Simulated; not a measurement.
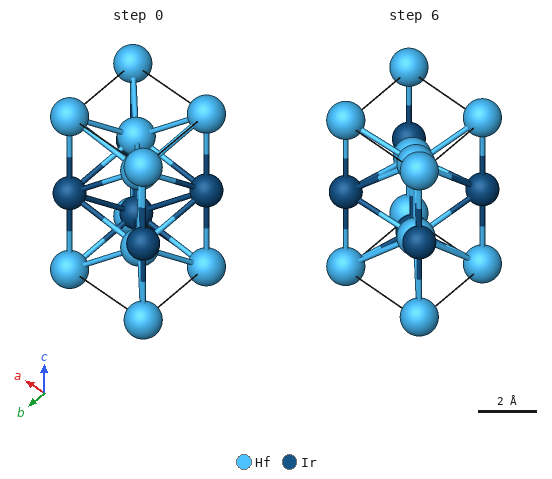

The structure of crystalline Hf₂Ir (set up in P3m1) before (left) and after (right) a relaxation, at one scale.

The picture is a ball-and-stick view of the cell of the calculation, seen from a free direction.

Case: 2 of 6 Hf sites taken by Ir, cell and atoms relaxed.

All numbers below come from DFT PBEsol, scalar-relativistic, plane waves, PAW. Set-up: plane-wave cutoff 420 eV; k-point mesh 12 × 12 × 6; occupations gaussian; smearing width 0.1 eV; no spin polarisation; cell and atoms relaxed; force threshold 0.015 eV/Å; at most 60 steps.

What changed between the two?

The run was cut off at its time limit before it had confirmed the relaxation, so the last structure need not be the relaxed one. An Ir atom moves most relative to the cell: 0.64 Å along −c. Largest moves by element: Ir 0.64 Å, Hf 0.58 Å. Cell: a = b 4.725 → 4.719 Å (−0.1 %), c 5.860 → 5.607 Å (−4.3 %). Volume −4.6 %. Near-neighbour distances that change, for instance: Hf–Hf 4.003 → 3.241 Å, Ir–Ir 3.096 → 3.509 Å, Hf–Hf 3.096 → 3.437 Å, Hf–Ir 3.096 → 2.801 Å. The space group (tolerance 0.01 Å) goes from P3m1 (No. 156) to P-3m1 (No. 164). The energy falls by 390 meV per atom in 6 geometry steps. Largest force component: 1.4 eV/Å at the start, 0.097 eV/Å at the end. Pressure: −5.93 GPa at the start and −0.23 GPa at the end.

The PBEsol cell relaxation behind this (6 atoms in its input) was stopped at its time limit after 11 min of wall time on one thread of Intel Xeon Platinum 8488C (Sapphire Rapids), with a peak memory of 0.99 GiB. Command: `dft run input.yaml --threads 1 --pin off --max-ram 2560MiB --backend cpu --events-out ev --progress --plain --runs-dir out`. The host was shared, and the program was a development build.
